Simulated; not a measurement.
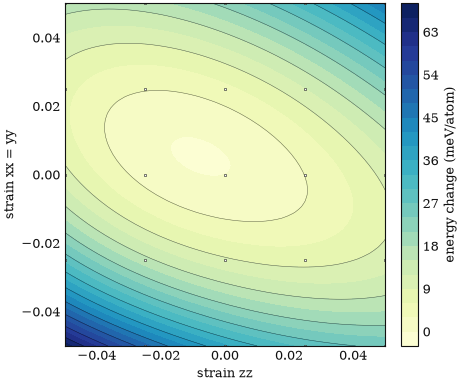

The figure shows the map of the energy change over strain zz and strain xx = yy.

How it was computed, with an electronic-structure code: biaxial strain in the xy plane and strain along z of a crystal, fractional coordinates fixed, by plane-wave density functional theory with PAW datasets, free energies less that of the undisturbed cell, pressure positive in compression. Level: r2SCAN, no spin polarisation.

Question: For which of these solids was it computed?
A. LiPb, R-3m (No. 166), 22.2 Å³/atom
B. HBr, Cmc2_1 (No. 36), 23.4 Å³/atom
C. HgPd, P4/mmm (No. 123), 16.9 Å³/atom

Answer: A, LiPb: energy change from 0.00 meV/atom to 67.93 meV/atom. The others give: HgPd, energy change from −7 meV/atom to 299 meV/atom; HBr, energy change from −16 meV/atom to 109 meV/atom.

For HBr, limits of the calculation: reference crystal is not relaxed.

For HgPd, limits of the calculation: reference crystal is not relaxed.

For LiPb, limits of the calculation: reference crystal is not relaxed.

Cost: 75 of the runs behind this (r2SCAN single point; inputs of 2 to 4 atoms) needed 11 to 45 s of wall time each (median 14 s), on one thread of Arm Neoverse V1 or Arm Neoverse V2. The hosts were shared, so the times are rough. The program was a development build.
